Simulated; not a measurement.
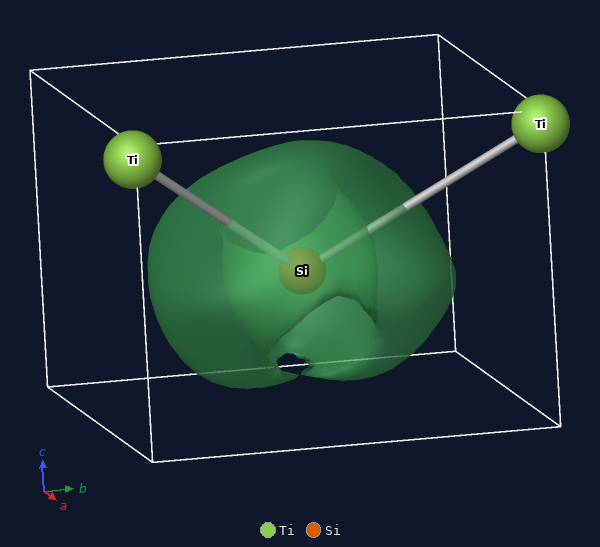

TiSi. Isosurface of the electron localisation function at 0.65 (green), seen slightly off an axis. Core shells and regions of very low density are left out. Sticks mark near contacts.

Space group Pm; a structure from a database of computed crystals, not necessarily the ambient phase; changed on purpose from its base cell (atom 1 (Ti) moved by (-0.150, -0.150) A along y and z); not relaxed (largest force 0.9 eV/Å); computed pressure about −3 GPa in this cell; computed without spin polarisation.

Computed with DFT PBEsol, scalar-relativistic, plane waves, PAW.

Core electrons are frozen (PAW), and the valence fields are smoothed inside the atomic spheres.

Input file:

```
crystal:
  lattice:
    - [3.798949, 0.0, 0.0]
    - [0.0, 1.806697, 2.139481]
    - [0.0, -1.806697, 2.139481]
  atoms:
    - { symbol: Ti, position: [0.0, -0.0317314488, 0.0512929875] }
    - { symbol: Si, position: [0.5, 0.556664, 0.556664] }
basis:
  ecutwfc: 420
kpoints:
  mp_grid: { grid: [12, 18, 18] }
hamiltonian:
  xc: pbesol
scf:
  occupations: { method: gaussian, width: 0.15 }
output:
  forces: true
  stress: true
  eigenvalues: true
  write_density: true
  write_potential: true
  elf: true
  volumetric_format: npy
```

Run with:

```sh
dft run input.yaml --threads 1 --pin off --max-ram 2560MiB --backend cpu --events-out ev --progress --plain --runs-dir out
```

Below, planes, directions and counts refer to the conventional cell (a = 2.80 Å, b = 3.80 Å, c = 2.80 Å, α = 90.00°, β = 99.64°, γ = 90.00°).

**Where are the electrons localised?**

The surface consists of one region wrapped around Si (its valence shell), counted in one cell of 2 atoms. Any copies at cell faces, edges or corners count once. Along the contacts the grid gives the following. Ti–Si (2.53 Å): the ELF peaks at about 0.75 in the valence shell of Si, 0.9 Å from its nucleus, and is about 0.40 at the midpoint. Ti–Ti (2.80 Å): the ELF is about 0.30 at the midpoint.

Run time: the PBEsol single point behind this (2 atoms in its input) needed 26 s (wall time) on one thread of Intel Xeon 6975P-C (Granite Rapids), with a peak memory of 0.78 GiB. The host was shared, so the time is rough. The program was a development build.
